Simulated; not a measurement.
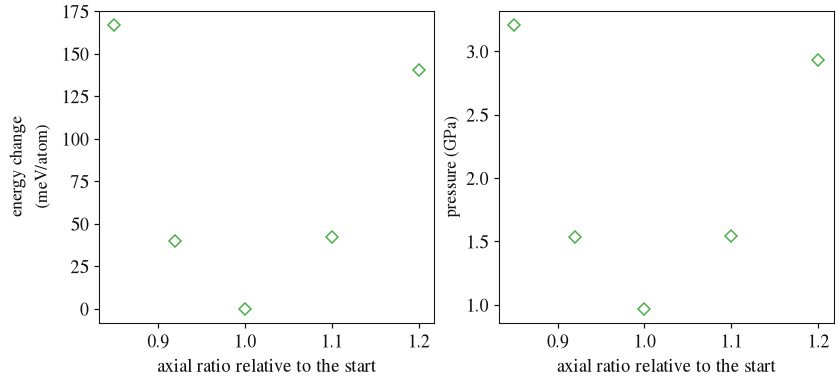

Figure. Energy change and pressure against relative axial ratio for CdTe, space group P6_3mc (No. 186).

The energy change is 167 meV/atom at relative axial ratio 0.85 and 141 meV/atom at 1.20; the lowest computed point is at relative axial ratio 1.00 (0 meV/atom). The pressure goes from 3.209 GPa at relative axial ratio 0.85 to 2.933 GPa at 1.20, not monotonically, with a low of 0.969 GPa at 1.00.

How it was computed, with an electronic-structure code: deformation of a crystal at fixed volume, lengths along the axis scaled against those across it, fractional coordinates fixed, by plane-wave density functional theory with PAW datasets, free energies less that of the undisturbed cell, pressure positive in compression; scalar-relativistic. Level: PBE, no spin polarisation.

```json
{"setting": "wave cutoff", "value": "420 eV"}
{"setting": "k mesh", "value": "9×9×4"}
{"setting": "occupations", "value": "Gaussian"}
{"setting": "smearing width", "value": "0.05 eV"}
{"setting": "k shift", "value": "(0, 0, 0) (mesh steps)"}
{"setting": "start", "value": "as given"}
{"setting": "path", "value": "axial"}
{"setting": "axis direction", "value": "(0, 0, 1) (Cartesian unit vector)"}
```

Structure:
```
CELL_PARAMETERS angstrom
4.63327 0.00000 0.00000
-2.31663 4.01253 0.00000
0.00000 0.00000 7.60243
ATOMIC_POSITIONS crystal
Cd 0.33333 0.66667 0.00036
Cd 0.66667 0.33333 0.50036
Te 0.33333 0.66667 0.37464
Te 0.66667 0.33333 0.87464
```

Limits of the calculation: odd k mesh can miss points on the zone edge; reference crystal is not relaxed; the atomic fractions, and in a volume scan the shape, are frozen while scaling, which makes layered, chain and framework solids too stiff.

Run times: 5 of the runs behind this (PBE single point; inputs of 4 atoms) needed 35 to 38 s of wall time each (median 36 s), on one thread (processor not recorded). The program was a development build.
